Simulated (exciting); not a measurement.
## Hg: 7 runs along one coordinate

System: Hg (I4/mmm, 1 atom in the cell).
Method: Kohn-Sham DFT of a periodic cell, PBEsol, all-electron LAPW+lo, shipped species files, no spin polarisation (exciting sodium).

The 7 runs differ only in the geometry, by an even scaling of the cell at fixed fractional positions. The structure derives from a Materials Project entry.

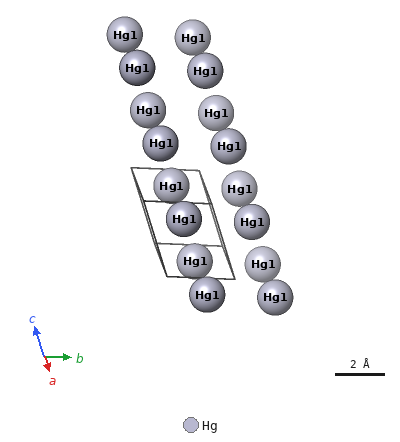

Figure 1. The structure of run 4 (spheres-only view of the cell of the calculation, repeated 2 × 2 × 3, seen at an oblique angle; atoms are numbered from 1 in the order of the input). An atom can appear more than once, as a periodic image.

### Input of run 4
```
<input>
  <title>Hg</title>
  <structure speciespath="./" tshift="false">
    <crystal scale="1">
      <basevect>-3.546517871012 3.546517871012 3.622311799348</basevect>
      <basevect>3.546517871012 -3.546517871012 3.622311799348</basevect>
      <basevect>3.546517871012 3.546517871012 -3.622311799348</basevect>
    </crystal>
    <species speciesfile="Hg.xml" rmt="2.3">
      <atom coord="0.500000000000 0.500000000000 0.000000000000"/>
    </species>
  </structure>
  <groundstate do="fromscratch" ngridk="10 10 10" rgkmax="9" gmaxvr="14" lmaxapw="10" lmaxmat="10" lmaxvr="8" xctype="GGA_PBE_SOL" stype="Fermi Dirac" swidth="0.00183747" nempty="8" ValenceRelativity="iora*" epsengy="1e-05" epspot="1e-05" maxscl="60" tforce="true" outputlevel="normal"/>
</input>
```

Command:
```bash
OMP_NUM_THREADS=1 exciting_smp
```

Run 6 has the same physical settings and fractional positions; its lattice vectors (Å) are:
```
  -1.901433    1.901433    1.942069
   1.901433   -1.901433    1.942069
   1.901433    1.901433   -1.942069
```

### Results, with one run withheld

```tsv
run	volume per atom (Å³)	free energy per atom, from the lowest run given (meV)
1	25.385	0.00
2	25.925	5.63
3	26.465	12.51
4	27.006	20.02
5	27.546	28.52
6	28.086	?
7	28.626	47.20
```

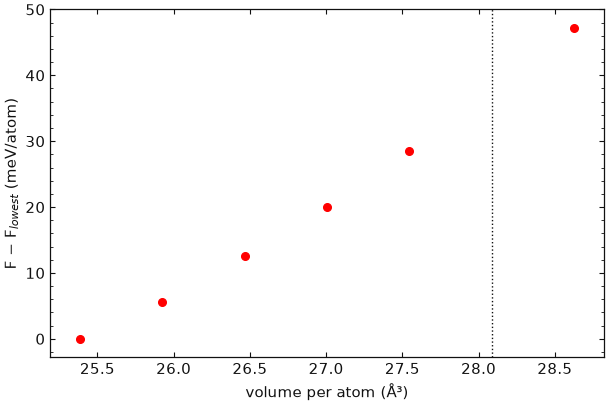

Figure 2. Free energy per atom of the runs given; the dotted line marks run 6.

Fit the runs given and predict run 6.

A cubic polynomial in V^(−2/3) (the Birch–Murnaghan form), fitted to the 6 runs given, misses them by at most 0.08 meV per atom. With x = V^(−2/3) − 0.11169 Å⁻², it reads F = 16.932 − 5153.5 x + 2.3941e+05 x² + 1.6654e+06 x³ (meV per atom). At run 6 it gives 37.57 meV per atom, and the run itself gives 37.32. The fit has no minimum inside this range.

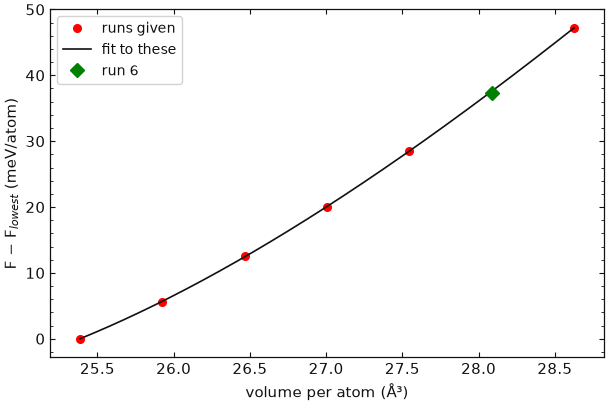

Figure 3. The fit and the withheld run.

### Some lines of the output (run 6)
```
[...]
 DOS at Fermi energy (states/Ha/cell)       :         4.86993972
 Absolute change in total energy   (target) :  0.132337E-03  ( 0.100000E-04)
 Total energy                               :    -19656.45447247
 Fermi energy                               :         0.19501412
 DOS at Fermi energy (states/Ha/cell)       :         4.86993965
 Absolute change in total energy   (target) :  0.122729E-03  ( 0.100000E-04)
 Total energy                               :    -19656.45447817
 DOS at Fermi energy (states/Ha/cell)       :         4.86993692
 Absolute change in total energy   (target) :  0.569177E-05  ( 0.100000E-04)
 Total energy                               :    -19656.45447799
 DOS at Fermi energy (states/Ha/cell)       :         4.86993734
 Absolute change in total energy   (target) :  0.171061E-06  ( 0.100000E-04)
 Total energy                               :    -19656.45447803
 DOS at Fermi energy (states/Ha/cell)       :         4.86993738
```

Notes: Spin–orbit coupling is left out, which matters for Hg.

Wall-clock times: PBEsol equation of state (6 runs), 23 to 27 s each; PBEsol single point, 28 s. They ran on one thread of AMD EPYC 9R45 (Zen 5). The times give a sense of scale, and aren't a controlled comparison. The hosts were shared with other jobs, which can slow a run.
